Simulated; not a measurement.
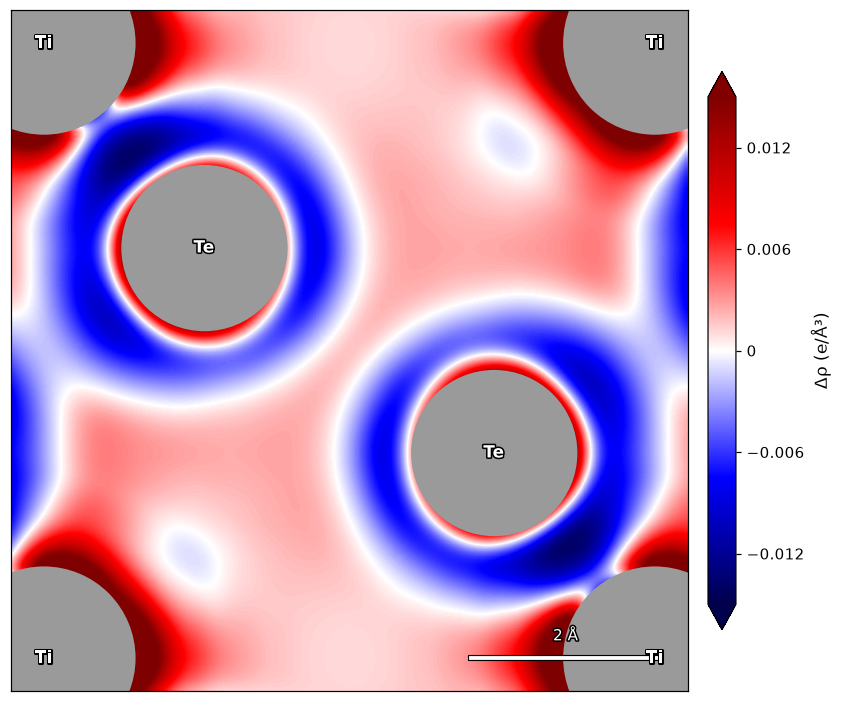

TiTe$_{2}$: difference of two self-consistent densities at the same geometry, ρ(LDA) − ρ(r2SCAN), on the (110) plane of the conventional cell. Grey discs cover the cores, where the PAW densities can't be compared. Cores are masked to 1.0 Å (Ti) and 0.9 Å (Te).

Space group P-3m1. Spin-orbit coupling, left out here, splits and shifts the levels of such heavy elements, by tenths of an eV up to several eV.

Both runs: unnamed code, scalar-relativistic, plane waves and PAW, cutoffs of 420 and 500 eV, same k-points and PAW files (made with PBE).

```yaml
crystal:
  lattice:
    - [3.77700, 0.00000, 0.00000]
    - [-1.88850, 3.27098, 0.00000]
    - [0.00000, 0.00000, 6.49800]
  atoms:
    - { symbol: Ti, position: [0.00000, 0.00000, 0.00000] }
    - { symbol: Te, position: [0.66667, 0.33333, 0.26280] }
    - { symbol: Te, position: [0.33333, 0.66667, 0.73720] }
```

Q: How does the change of level move the electrons?

A: Against r2SCAN, and outside the masked cores, the largest gain, 0.02 e/Å³, lies 1.1 Å from a titanium nucleus, and the largest loss, 0.014 e/Å³, lies 1.3 Å from a tellurium nucleus and 1.5 Å from a titanium one.
- Bader charges are Ti +1.48 and Te −0.74 e with r2SCAN and Ti +1.27 and Te −0.64 e with LDA.
- At this volume the pressure is 1 GPa with r2SCAN and −4 GPa with LDA.

Of two timed runs behind this (inputs of 3 atoms), the shorter needed 51 s of wall time and the longer 71 s, on one thread of Arm Neoverse N1. Launch command: `dft run input.yaml --threads 1 --pin off --max-ram 2560MiB --backend cpu --events-out ev --progress --plain --runs-dir out`. The hosts were shared with other jobs. The program was a development build.
